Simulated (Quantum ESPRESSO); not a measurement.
## Run report: Cl, optical-spectrum calculation (part 3 of 3)

Continued. System: Cl (P1, 4 atoms in the cell). Method: Kohn-Sham DFT of a periodic cell, PBE, PseudoDojo 0.4 SR PBE stringent, spin-polarised (Quantum ESPRESSO 7.5); cutoff 789.13 eV, 4×4×2 k-mesh, cold smearing of 0.2 eV, collinear spins. The structure derives from an entry of the Crystallography Open Database.

Geometry of the input (Å; fractional positions):
```
3.1450  -2.2500  0.0000
3.1450  2.2500  0.0000
0.0000  0.0000  8.2100
Cl 0.3767  0.6612  0.3920
Cl 0.1365  0.8188  0.8968
Cl 0.6058  0.3583  0.5928
Cl 0.8772  0.1430  0.1086
```

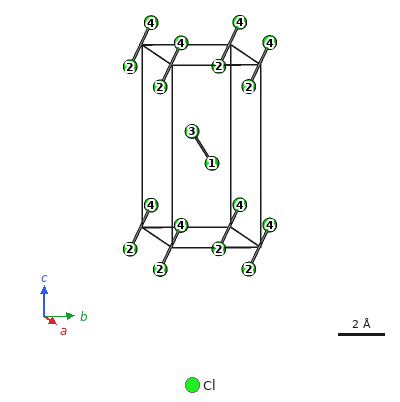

The structure as given in the input (ball-and-stick view of the cell of the calculation, seen slightly off an axis; atoms are numbered from 1 in the order of the input). An atom can appear more than once, as a periodic image.

The program's output, continued
```
   -15.8223 -14.8219 -12.2913 -12.0327  -4.6547  -4.0645  -3.0100  -2.5217
    -2.2771  -1.8294  -0.3909  -0.3230   0.0476   0.3175   2.1252   2.7977
     9.2120   9.5686  10.1600  10.3289  10.9646  11.1658  11.3683  12.1793
    13.3300  13.6290  13.6847  14.1387  15.3873  15.5533  15.6329  16.1051
    16.6229  17.2764  17.9058  18.1119  18.1678  18.5163

          k =-0.1537-0.6445-0.2355 (  5862 PWs)   bands (ev):

   -15.8195 -14.8294 -12.1847 -12.1369  -4.5996  -4.0732  -3.0374  -2.5015
    -2.4058  -1.8553  -0.1843  -0.1115   0.0178   0.0589   2.1190   2.7808
     9.6862   9.8068  10.1468  10.1959  10.5330  10.7052  11.6755  11.7816
    12.9689  13.3156  14.4835  14.9046  15.3254  15.3958  15.7331  16.0853
    16.8172  17.0441  17.5738  17.9073  18.6656  18.9151

          k = 0.0000-0.4297 0.0000 (  5858 PWs)   bands (ev):

   -15.8600 -14.8664 -12.2527 -12.1264  -4.6649  -4.1474  -2.5472  -2.5416
    -2.1074  -1.8565  -0.2545  -0.1893   0.0705   0.2479   2.3057   2.9262
     9.3329   9.5888  10.2866  10.6051  11.0049  11.2949  11.8612  12.1401
    12.6102  12.9901  13.0595  13.4078  14.5237  14.8285  15.3358  15.7731
    16.8265  17.6125  17.8609  17.9556  18.3586  18.6707

          k = 0.0000-0.4297-0.2355 (  5834 PWs)   bands (ev):

   -15.8594 -14.8674 -12.2170 -12.1643  -4.5876  -4.0293  -2.8665  -2.5278
    -2.2727  -1.9182  -0.0478   0.0043   0.2174   0.2667   2.1686   2.8570
     9.4457   9.7180  10.2028  10.5047  10.9024  11.0279  11.4488  11.5870
    12.6273  12.8308  14.0615  14.2350  15.0087  15.2800  15.5380  15.7541
    16.7261  16.9388  17.5002  17.7900  18.0897  18.2198

          k =-0.3074 0.4297 0.0000 (  5836 PWs)   bands (ev):

   -15.8784 -14.8853 -12.1993 -12.1174  -4.6153  -4.1865  -2.8485  -2.4262
    -1.9503  -1.3768  -0.3645  -0.2911  -0.0953   0.0456   2.3373   2.9617
     8.8103   8.9785  10.5253  10.7119  11.0623  11.1848  11.9857  12.3398
    12.7882  12.8798  13.0937  13.2930  14.7790  14.9690  16.4633  16.8245
    16.9641  17.3100  17.5677  17.6903  18.0397  18.1637

          k =-0.3074 0.4297-0.2355 (  5860 PWs)   bands (ev):

   -15.8782 -14.8854 -12.1902 -12.1290  -4.5499  -3.9927  -3.1748  -2.6330
    -1.9528  -1.3551  -0.3851  -0.2912   0.1915   0.2668   2.1886   2.8828
     9.1553   9.4331   9.9226  10.0635  10.9137  11.2312  11.3485  11.6281
    13.2204  13.3068  14.0731  14.2683  15.3855  15.7410  16.1123  16.2770
    16.6472  16.7784  16.8734  17.2061  17.9004  18.0614

          k =-0.1537 0.6445 0.0000 (  5851 PWs)   bands (ev):

   -15.8427 -14.8425 -12.2572 -11.9955  -4.6112  -4.0173  -2.9461  -2.5567
    -2.2784  -1.8701  -0.4656  -0.3601   0.0303   0.2016   2.1366   2.8192
     9.2612   9.3724  10.0618  10.5332  10.8386  11.3069  11.6702  12.3865
    12.5486  13.3396  13.5844  13.9034  15.5041  15.8963  16.0815  16.6925
    16.9458  17.3993  17.7556  17.9213  18.1783  18.5721

          k =-0.1537 0.6445-0.2355 (  5862 PWs)   bands (ev):

   -15.8400 -14.8497 -12.1536 -12.0969  -4.5629  -4.0300  -2.9627  -2.5472
    -2.3442  -1.9102  -0.3637  -0.3097   0.0572   0.0984   2.1470   2.8167
     9.5531   9.6189  10.0230  10.0995  10.9637  11.1593  11.5408  11.6940
    12.7379  13.0460  14.3389  14.4833  15.6616  15.9229  16.1928  16.3970
    16.6599  16.8345  17.7780  17.9344  18.3538  18.5773

          k =-0.6148 0.0000 0.0000 (  5888 PWs)   bands (ev):

   -15.8061 -14.7985 -12.2775 -11.9124  -4.5917  -3.9200  -3.3111  -2.5068
    -2.4693  -1.8011  -0.7059  -0.6548  -0.0998   0.3402   2.0403   2.7470
     8.9789   9.1167   9.3721   9.8797  10.9745  12.3318  12.5557  12.7273
    13.6177  14.2565  14.4575  14.8356  15.1337  15.4415  16.4777  16.6184
    17.1903  17.3272  18.0291  18.1618  18.2346  18.5574

          k =-0.6148 0.0000-0.2355 (  5888 PWs)   bands (ev):

   -15.8008 -14.8131 -12.1185 -12.0647  -4.5598  -4.0390  -3.2278  -2.6809
    -2.3015  -1.7210  -0.5700  -0.4720  -0.1253  -0.0574   2.0133   2.6613
     9.2591   9.6255  10.0907  10.3002  10.6460  10.8789  12.3174  12.4622
    13.0932  13.1979  14.9374  15.2826  15.8178  16.0545  16.1432  16.5357
    16.8366  17.1143  18.4342  18.5796  19.0434  19.1115

          k =-0.4611 0.2148 0.0000 (  5851 PWs)   bands (ev):

   -15.8427 -14.8425 -12.2572 -11.9955  -4.6112  -4.0173  -2.9461  -2.5567
    -2.2784  -1.8701  -0.4656  -0.3601   0.0303   0.2016   2.1366   2.8192
     9.2612   9.3724  10.0618  10.5332  10.8386  11.3069  11.6702  12.3865
    12.5486  13.3396  13.5844  13.9034  15.5041  15.8963  16.0815  16.6925
    16.9458  17.3993  17.7556  17.9212  18.1781  18.5719

          k =-0.4611 0.2148-0.2355 (  5862 PWs)   bands (ev):

   -15.8400 -14.8497 -12.1536 -12.0969  -4.5629  -4.0300  -2.9627  -2.5472
    -2.3442  -1.9102  -0.3637  -0.3097   0.0572   0.0984   2.1470   2.8167
     9.5531   9.6189  10.0230  10.0995  10.9637  11.1593  11.5408  11.6940
    12.7379  13.0460  14.3389  14.4833  15.6616  15.9229  16.1928  16.3970
    16.6599  16.8345  17.7780  17.9345  18.3538  18.5773

          k =-0.1537 0.2148 0.0000 (  5854 PWs)   bands (ev):

   -15.9566 -14.9614 -12.3495 -11.9506  -4.6818  -3.8881  -2.5788  -2.0542
    -1.8838  -1.2710  -0.1804  -0.1384  -0.0469   0.0362   2.1504   2.9035
     8.4911   9.0171   9.6975   9.9032  10.3255  11.1318  11.8576  12.2219
    12.8936  13.2081  13.3860  13.6168  13.9569  14.0842  15.6144  16.0972
    16.1489  17.1735  17.5288  17.7448  18.6281  19.2452

          k =-0.1537 0.2148-0.2355 (  5840 PWs)   bands (ev):

   -15.9510 -14.9763 -12.1823 -12.1137  -4.5633  -4.0175  -2.5979  -2.0890
    -1.8262  -1.2399  -0.2659  -0.2062   0.0331   0.0755   2.2004   2.8645
     8.6599   8.9517   9.9164   9.9938  10.6207  10.8710  11.5404  11.6679
    12.3646  12.6444  13.4950  13.7538  15.0641  15.1894  15.4237  15.6443
    16.6598  16.7982  17.3608  17.5637  18.2739  18.5123

          k = 0.0000 0.4297 0.0000 (  5858 PWs)   bands (ev):

   -15.8600 -14.8664 -12.2527 -12.1264  -4.6649  -4.1474  -2.5472  -2.5416
    -2.1074  -1.8565  -0.2545  -0.1893   0.0705   0.2479   2.3057   2.9262
     9.3329   9.5888  10.2866  10.6051  11.0049  11.2949  11.8612  12.1401
    12.6102  12.9901  13.0595  13.4078  14.5237  14.8285  15.3358  15.7731
    16.8265  17.6125  17.8609  17.9556  18.3586  18.6707

          k = 0.0000 0.4297-0.2355 (  5834 PWs)   bands (ev):

   -15.8594 -14.8674 -12.2170 -12.1643  -4.5876  -4.0293  -2.8665  -2.5278
    -2.2727  -1.9182  -0.0478   0.0043   0.2174   0.2667   2.1686   2.8570
     9.4457   9.7180  10.2028  10.5047  10.9024  11.0279  11.4488  11.5870
    12.6273  12.8308  14.0615  14.2350  15.0087  15.2800  15.5380  15.7541
    16.7261  16.9388  17.5002  17.7900  18.0897  18.2198

          k =-0.4611-0.2148 0.0000 (  5851 PWs)   bands (ev):

   -15.8223 -14.8219 -12.2913 -12.0327  -4.6547  -4.0645  -3.0100  -2.5217
    -2.2771  -1.8294  -0.3909  -0.3230   0.0476   0.3175   2.1252   2.7977
     9.2120   9.5686  10.1600  10.3289  10.9646  11.1658  11.3683  12.1793
    13.3300  13.6290  13.6847  14.1387  15.3873  15.5533  15.6329  16.1051
    16.6229  17.2764  17.9058  18.1119  18.1678  18.5163

          k =-0.4611-0.2148-0.2355 (  5862 PWs)   bands (ev):

   -15.8195 -14.8294 -12.1847 -12.1369  -4.5996  -4.0732  -3.0374  -2.5015
    -2.4058  -1.8553  -0.1843  -0.1115   0.0178   0.0589   2.1190   2.7808
     9.6862   9.8068  10.1468  10.1959  10.5330  10.7052  11.6755  11.7816
    12.9689  13.3156  14.4835  14.9046  15.3254  15.3958  15.7331  16.0853
    16.8172  17.0441  17.5738  17.9072  18.6655  18.9151

          k =-0.3074 0.0000 0.0000 (  5856 PWs)   bands (ev):

   -15.9209 -14.9194 -12.3526 -11.8865  -4.6570  -3.8377  -2.5715  -2.3612
    -1.9365  -1.7117  -0.4450  -0.1636  -0.1269   0.2309   2.0923   2.8308
     8.9314   9.2165   9.4013  10.1610  10.5685  10.9121  11.6328  11.7225
    12.2589  12.8454  13.9298  14.2158  14.7819  14.9174  15.3390  15.7501
    16.2065  16.4205  18.2803  18.5290  18.8328  20.1197

          k =-0.3074 0.0000-0.2355 (  5852 PWs)   bands (ev):

   -15.9131 -14.9405 -12.1491 -12.0822  -4.5705  -4.0256  -2.5487  -2.1878
    -1.9474  -1.5796  -0.5388  -0.4385   0.1007   0.1370   2.0958   2.7390
     9.1490   9.5326  10.0302  10.1508  10.8016  10.9202  11.1947  11.4388
    12.2047  12.3767  13.2153  13.3046  14.1143  14.3448  16.6354  16.7032
    17.1324  17.2987  18.2617  18.3965  19.5676  19.7982

     the Fermi energy is     1.2883 ev

!    total energy              =    -131.16465532 Ry
     estimated scf accuracy    <          3.6E-10 Ry
     smearing contrib. (-TS)   =       0.00000000 Ry
     internal energy E=F+TS    =    -131.16465532 Ry

     The total energy is F=E-TS. E is the sum of the following terms:
     one-electron contribution =     -28.02878468 Ry
     hartree contribution      =      24.14528124 Ry
     xc contribution           =     -35.46292614 Ry
     ewald contribution        =     -91.81822574 Ry

     total magnetization       =    -0.00 Bohr mag/cell
     absolute magnetization    =     0.00 Bohr mag/cell

     convergence has been achieved in  11 iterations

     Forces acting on atoms (cartesian axes, Ry/au):

     atom    1 type  1   force =    -0.00735184   -0.01552733    0.01120447
     atom    2 type  2   force =     0.01055840    0.04468729    0.04940369
     atom    3 type  1   force =     0.00638176    0.01602809   -0.00941217
     atom    4 type  2   force =    -0.00958832   -0.04518804   -0.05119599

     Total force =     0.100553     Total SCF correction =     0.000006

     Computing stress (Cartesian axis) and pressure

          total   stress  (Ry/bohr**3)                   (kbar)     P=      -18.11
   0.00009573  -0.00002990  -0.00001676           14.08       -4.40       -2.47
  -0.00002990  -0.00016087  -0.00014560           -4.40      -23.66      -21.42
  -0.00001676  -0.00014560  -0.00030429           -2.47      -21.42      -44.76

=------------------------------------------------------------------------------=
   JOB DONE.
=------------------------------------------------------------------------------=
```

File epsilon.out
```
This program is part of the open-source Quantum ESPRESSO suite
     for quantum simulation of materials; please cite
         "P. Giannozzi et al., J. Phys.:Condens. Matter 21 395502 (2009);
         "P. Giannozzi et al., J. Phys.:Condens. Matter 29 465901 (2017);
         "P. Giannozzi et al., J. Chem. Phys. 152 154105 (2020);
          URL
     in publications or presentations arising from this work. More details at

     Reading input file...
     Broadcasting variables...
     Reading PW restart file...

     ./tmp/pwscf.save/

     IMPORTANT: XC functional enforced from input :
     Exchange-correlation= PBE
                           (   1   4   3   4   0   0   0)
     Any further DFT definition will be discarded
     Please, verify this is what you really want

     G-vector sticks info
     --------------------
     sticks:   dense  smooth     PW     G-vecs:    dense   smooth      PW
     Sum         937     937    273                46863    46863    7381

     Using Slab Decomposition

     Fermi energy [eV] is:  1.28832
     The system is a metal (occupations are not fixed)...
     metallic system: redefining wmin =     0.001000

     Performing eps calculation...

     xx,yy,zz plasmon frequences [eV] are:    17.817435450   17.966395432   18.085310220

     Writing output on file...

=------------------------------------------------------------------------------=
   JOB DONE.
=------------------------------------------------------------------------------=
```

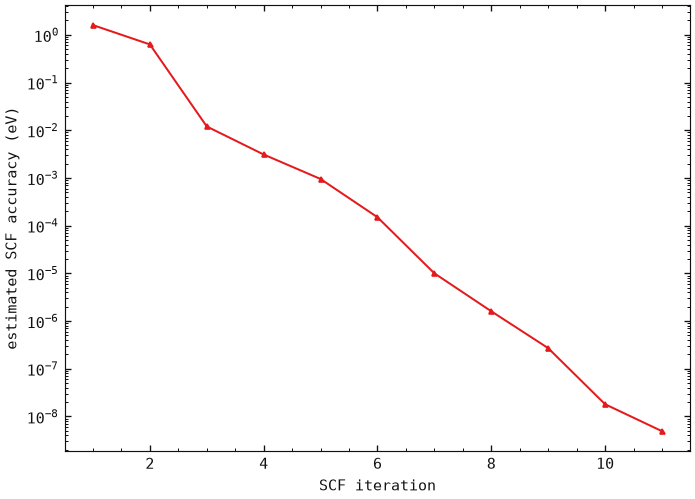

Convergence of the self-consistent field: estimated SCF accuracy against the iteration. The field takes 11 iterations in all.

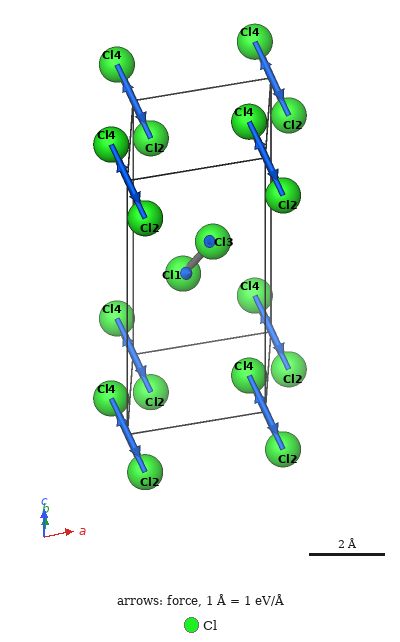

Forces on the atoms as blue arrows (ball-and-stick view of the cell of the calculation, seen at an oblique angle; atoms are numbered from 1 in the order of the input). The largest act on Cl4 (1.77 eV/Å); Cl2 (1.73 eV/Å). The geometry is not a stationary point of this energy.

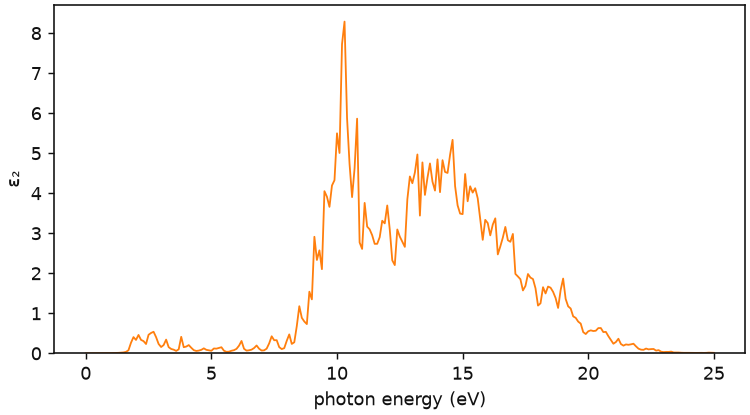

Imaginary part of the dielectric function (first component that the program prints). The highest peak, 8.3, lies at 10.30 eV.

Key numbers

```tsv
quantity	value
outcome	converged
space group (tolerance 0.01 Å)	P1 (1)
electrons treated	28
free energy	−1784.5860 eV
Fermi energy	1.288 eV
gap on the k-point mesh	1.67 eV
net moment of the cell	0.00 μB
integrated absolute moment	0.00 μB
pressure	−1.81 GPa
largest force (length of the vector)	1.773 eV/Å
hardware	1 thread of AMD EPYC (Zen 3), 24 GiB of memory available, shared host
wall time	2.9 min
peak memory	0.32 GiB
```

Points of doubt noted for this run: coarse mesh.
